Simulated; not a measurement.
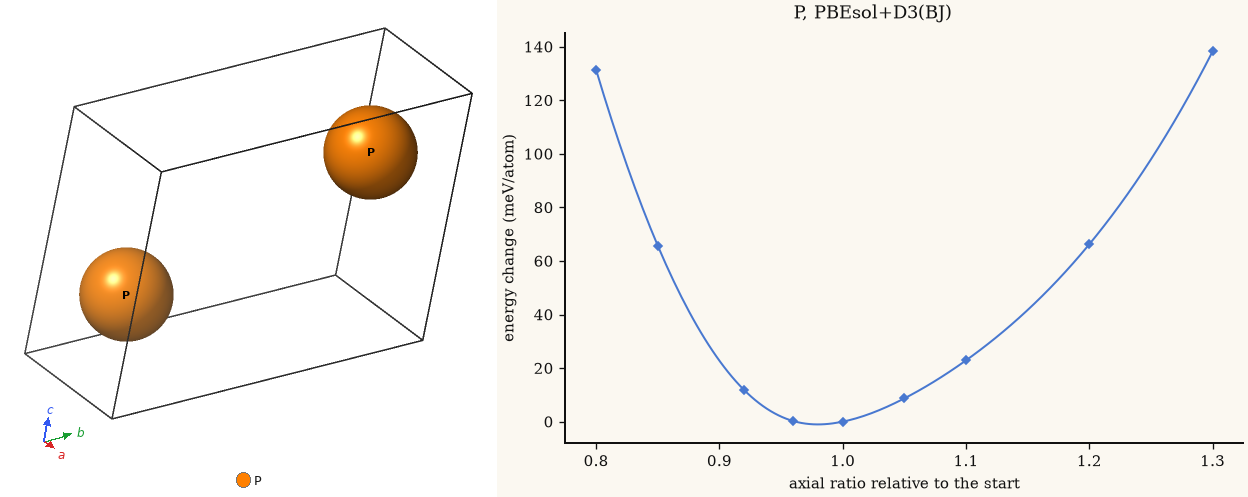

Plotted: energy change against relative axial ratio for P, space group R-3m (No. 166). The cell is drawn beside the plot.

Starting cell:
```yaml
crystal:
  lattice:
    - [1.72573, 0.99635, 3.12968]
    - [-1.72573, 0.99635, 3.12968]
    - [0.00000, -1.99270, 3.12968]
  atoms:
    - { symbol: P, position: [0.22708, 0.22708, 0.22708] }
    - { symbol: P, position: [0.77292, 0.77292, 0.77292] }
```

Method: deformation of a crystal at fixed volume, lengths along the axis scaled against those across it, fractional coordinates fixed, by plane-wave density functional theory with PAW datasets, free energies less that of the undisturbed cell, pressure positive in compression; scalar-relativistic. Level: PBEsol with D3(BJ), no spin polarisation.

| setting | value |
| --- | --- |
| wave cutoff | 420 eV |
| k mesh | 18×18×18 |
| occupations | Gaussian |
| smearing width | 0.15 eV |
| k shift | (0, 0, 0) (mesh steps) |
| start | as given |
| path | axial |
| axis direction | (0, 0, 1) (Cartesian unit vector) |

From this curve and the settings, what does the calculation give for the pressure at the same points?

The pressure rises from −10.616 GPa at relative axial ratio 0.80 to −1.317 GPa at 1.30.

```json
{"axial ratio relative to the start": "0.80", "pressure (GPa)": "-10.616"}
{"axial ratio relative to the start": "0.85", "pressure (GPa)": "-9.145"}
{"axial ratio relative to the start": "0.92", "pressure (GPa)": "-7.205"}
{"axial ratio relative to the start": "0.96", "pressure (GPa)": "-6.172"}
{"axial ratio relative to the start": "1.00", "pressure (GPa)": "-5.270"}
{"axial ratio relative to the start": "1.05", "pressure (GPa)": "-4.204"}
{"axial ratio relative to the start": "1.10", "pressure (GPa)": "-3.252"}
{"axial ratio relative to the start": "1.20", "pressure (GPa)": "-2.043"}
{"axial ratio relative to the start": "1.30", "pressure (GPa)": "-1.317"}
```

Keep in mind: reference crystal is not relaxed; the atomic fractions, and in a volume scan the shape, are frozen while scaling, which makes layered, chain and framework solids too stiff.

Time and hardware: 9 of the runs behind this (PBEsol+D3(BJ) single point; inputs of 2 atoms) took 3 to 4.3 s of wall time each (median 3.2 s), on one thread of AMD EPYC 9R45 (Zen 5). Launch command: `dft run input.yaml --threads 1 --pin off --max-ram 2560MiB --backend cpu --events-out ev --progress --plain --runs-dir out`. The hosts were shared, and the program was a development build.
